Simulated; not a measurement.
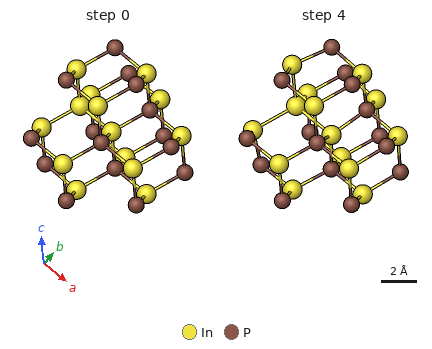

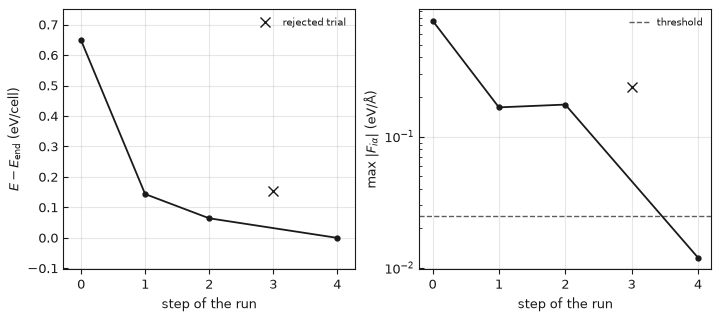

First and last geometry of a relaxation of a defect cell of composition In$_{17}$P$_{15}$ (coarse preliminary run), with the history of the run. The picture is a ball-and-stick view of the atoms within 5.8 Å of the atom that moves most (axes of the cell of the calculation (origin shifted)), seen slightly off an axis.

Case: In on a P site (d), charge +0, atoms relaxed at the host's cell.

Computed with an electronic-structure code, DFT PBE, scalar-relativistic, plane waves, PAW.

Input file:
```yaml
crystal:
  lattice:
    - [-5.9597880289, 5.9597880289, 5.9597880289]
    - [5.9597880289, -5.9597880289, 5.9597880289]
    - [5.9597880289, 5.9597880289, -5.9597880289]
  atoms:
    - { symbol: In, position: [0.5, 0.5, 0.0] }
    - { symbol: In, position: [0.5, 0.75, 0.75] }
    - { symbol: In, position: [0.5, 0.0, 0.5] }
    - { symbol: In, position: [0.75, 0.25, 0.0] }
    - { symbol: In, position: [0.5, 0.25, 0.25] }
    - { symbol: In, position: [0.75, 0.5, 0.75] }
    - { symbol: In, position: [0.75, 0.75, 0.5] }
    - { symbol: In, position: [0.0, 0.0, 0.0] }
    - { symbol: In, position: [0.75, 0.0, 0.25] }
    - { symbol: In, position: [0.0, 0.25, 0.75] }
    - { symbol: In, position: [0.0, 0.5, 0.5] }
    - { symbol: In, position: [0.25, 0.75, 0.0] }
    - { symbol: In, position: [0.0, 0.75, 0.25] }
    - { symbol: In, position: [0.25, 0.0, 0.75] }
    - { symbol: In, position: [0.25, 0.25, 0.5] }
    - { symbol: In, position: [0.25, 0.5, 0.25] }
    - { symbol: In, position: [0.25, 0.5, 0.0] }
    - { symbol: P, position: [0.25, 0.75, 0.75] }
    - { symbol: P, position: [0.25, 0.0, 0.5] }
    - { symbol: P, position: [0.5, 0.25, 0.0] }
    - { symbol: P, position: [0.25, 0.25, 0.25] }
    - { symbol: P, position: [0.5, 0.5, 0.75] }
    - { symbol: P, position: [0.5, 0.75, 0.5] }
    - { symbol: P, position: [0.75, 0.0, 0.0] }
    - { symbol: P, position: [0.5, 0.0, 0.25] }
    - { symbol: P, position: [0.75, 0.25, 0.75] }
    - { symbol: P, position: [0.75, 0.5, 0.5] }
    - { symbol: P, position: [0.0, 0.75, 0.0] }
    - { symbol: P, position: [0.75, 0.75, 0.25] }
    - { symbol: P, position: [0.0, 0.0, 0.75] }
    - { symbol: P, position: [0.0, 0.25, 0.5] }
    - { symbol: P, position: [0.0, 0.5, 0.25] }
  host:
    lattice:
      - [0.0, 2.9798940145, 2.9798940145]
      - [2.9798940145, 0.0, 2.9798940145]
      - [2.9798940145, 2.9798940145, 0.0]
    atoms:
      - { symbol: In, position: [0.0, 0.0, 0.0] }
      - { symbol: P, position: [0.25, 0.25, 0.25] }
basis:
  ecutwfc: 420
  xc_grid: 2
kpoints:
  mp_grid: { grid: [1, 1, 1], shift: [0.0, 0.0, 0.0] }
hamiltonian:
  xc: pbe
scf:
  occupations: { method: gaussian, width: 0.02 }
output:
  forces: true
  stress: false
  eigenvalues: true
  charged_corrections:
    defect_position: [0.25, 0.5, 0.0]
    epsilon: [[15.0794, 0.0, 0.0], [0.0, 15.0794, 0.0], [0.0, 0.0, 15.0794]]
relax:
  adjacent_minimum: "off"
  f_tol: 0.025
  max_steps: 45
```

Command:
```bash
dft run input.yaml --threads 4 --pin off --max-ram 8192MiB --backend cpu --events-out ev --progress --plain --runs-dir out
```

> Did the run converge, and what did it change?

It converged. After 3 accepted moves (4 points after the start) the energy has fallen by 0.648 eV per cell of the calculation. The largest force component goes from 0.76 to 0.012 eV/Å. The line search rejected the trial step at point 3 of the run, counted from 0. The largest moves, 0.32 Å, are those of In1, In10, In12 and In16. In1 goes along +a. By element the largest moves are In 0.32 Å, P 0.05 Å. The lattice vectors keep their values. Among the contacts that change: In10–In17 2.581 → 2.902 Å, In10–P26 2.581 → 2.543 Å, In13–P28 2.581 → 2.562 Å, In13–P19 2.581 → 2.571 Å. Among the angles between lasting bonds that change: In1–P22–In6 109.5° → 101.8°, In17–In16–P21 109.5° → 102.8°, P21–In16–P23 109.5° → 115.3°.

Limits of the set-up: the k-point mesh may be coarse for a cell with partly filled bands.

The PBE relaxation behind this (32 atoms in its input) took 71 s of wall time on 4 threads of Arm Neoverse N1, with a peak memory of 0.89 GiB. The machine was shared, and the program was a development build.
